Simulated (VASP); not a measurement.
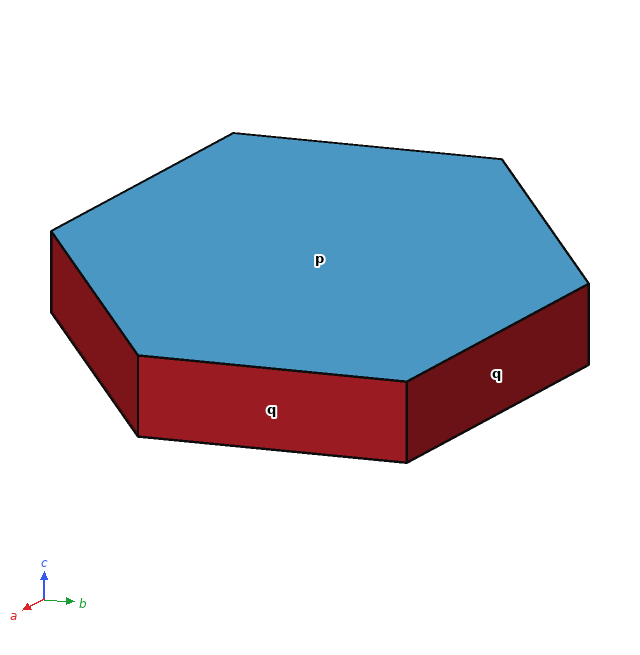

The shape was computed with the Donnay–Harker form of the Bravais–Friedel law: planes with larger spacing d grow more slowly and so show as larger faces; centring, glide planes and screw axes halve or divide d. Faces of one form share a colour. Cell of InSe: space group P-6m2 (No. 187), a = 4.047 Å, b = 4.047 Å, c = 18.052 Å, α = 90.00°, β = 90.00°, γ = 120.00°. Origin: a cell listed in the Materials Project, as set up for an electronic-structure calculation. Forms under 0.4 % of the area are left out. Forms are taken in the Laue class: a face and its opposite count as one form.

Q: Give the Miller indices of each colour.

A: blue (p): {001} (d = 18.05 Å, 72 % of the area); red (q): {100} (d = 3.51 Å, 28 % of the area).

Time and hardware: the PBE single point behind this (8 atoms in its input) took 3.9 min of wall time on one MPI rank of Intel Xeon 6975P-C (Granite Rapids). Command: `mpirun -np 1 vasp_std > vasp.out`. The host was shared with other jobs, which can slow a run.
